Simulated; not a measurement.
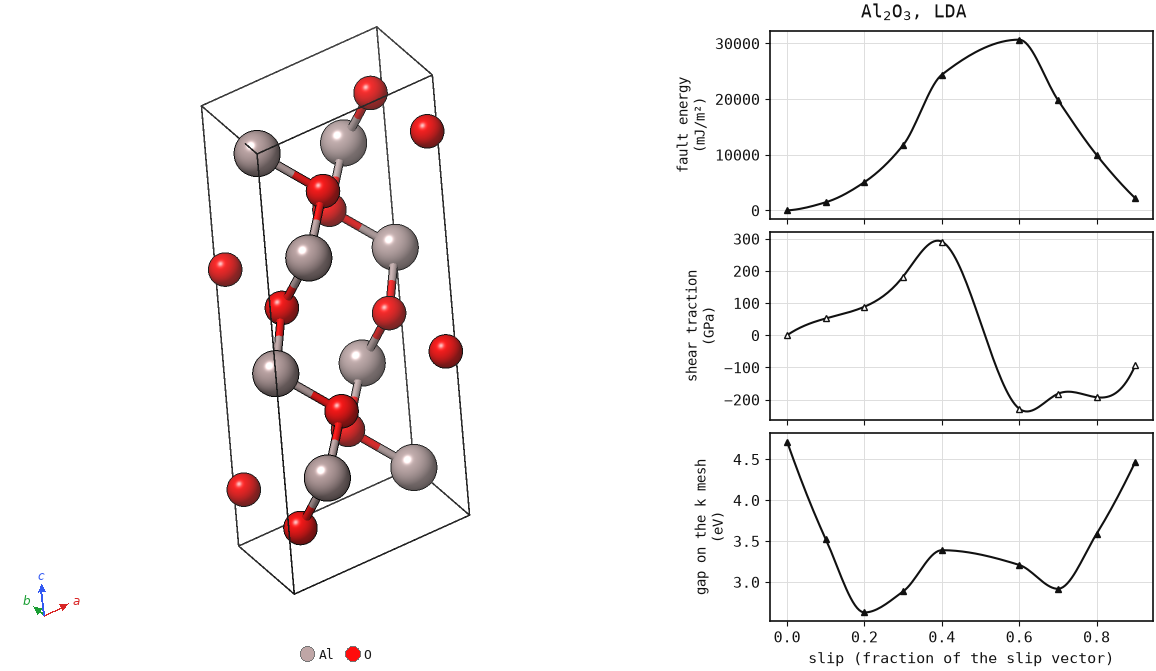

The picture above shows the fault energy, shear traction and gap on the k mesh against slip for Al₂O₃, space group C2/c (No. 15). The cell is drawn beside the plot.

The given structure:
```xyz
20
Lattice="-4.3300 2.8451 -0.0307 -4.3300 -2.8451 -0.0307 -4.2105 0.0000 9.1780" Properties=species:S:1:pos:R:3 pbc="T T T"
Al   -7.4012    0.5215    0.3187
Al   -9.5064    0.5215    4.9077
Al   -5.4693   -0.5215    8.7979
Al   -3.3641   -0.5215    4.2089
Al  -10.5591   -0.5215    7.2022
Al   -8.4538   -0.5215    2.6132
Al   -2.3114    0.5215    1.9144
Al   -4.4167    0.5215    6.5034
O   -10.0771    0.6212    8.4429
O    -7.9719    0.6212    3.8539
O    -8.0142    2.6039    8.0001
O    -5.9089    2.6039    3.4111
O    -5.9512    0.6212    7.5572
O    -3.8460    0.6212    2.9682
O    -2.7934   -0.6212    0.6737
O    -4.8986   -0.6212    5.2627
O    -4.8563   -2.6039    1.1166
O    -6.9616   -2.6039    5.7056
O    -6.9193   -0.6212    1.5594
O    -9.0245   -0.6212    6.1484
```

Method: rigid slide of a crystal across a plane by tilting cell vector c, one fault a cell, unrelaxed, by plane-wave density functional theory with PAW datasets, free energies less that of the undisturbed cell; scalar-relativistic. Level: LDA, no spin polarisation.

- wave cutoff: 420 eV
- k mesh: 5×5×3
- occupations: Gaussian
- smearing width: 0.05 eV
- k shift: (0, 0, 0) (mesh steps)
- start: relaxed
- height of the cut: 0 (fraction of cell vector c)
- slip vector: (0, 1) (multiples of cell vectors a and b)

**How high is the barrier to slip, and is there a metastable fault?**

The highest fault energy among the points, a lower bound to the barrier to rigid slip along this vector, is 30700 mJ/m² at slip 0.6; no local minimum, hence no metastable fault, shows among the points.

**Read off the course of the shear traction.**

It goes from 0 GPa at slip 0.0 to −94 GPa at 0.9, not monotonically, with a high of 291 GPa at 0.4 and a low of −228 GPa at 0.6.

**Does the gap close anywhere in the range?**

It stays open and runs from 4.714 eV at slip 0.0 to 4.467 eV at 0.9, with its least value, 2.627 eV, at 0.2.

Limits of the calculation: atoms far too close at some points of the scan; odd k mesh can miss points on the zone edge.

Run times: 9 of the runs behind this (LDA single point; inputs of 20 atoms) took 7.5 to 43 s of wall time each (median 20 s), on 2 threads of virtual AMD Turin (Zen 5). Launch command: `dft run input.yaml --threads 2 --pin off --max-ram 5120MiB --backend cpu --events-out ev --progress --plain --runs-dir out`. The hosts were shared, so the times are rough. The program was a development build.
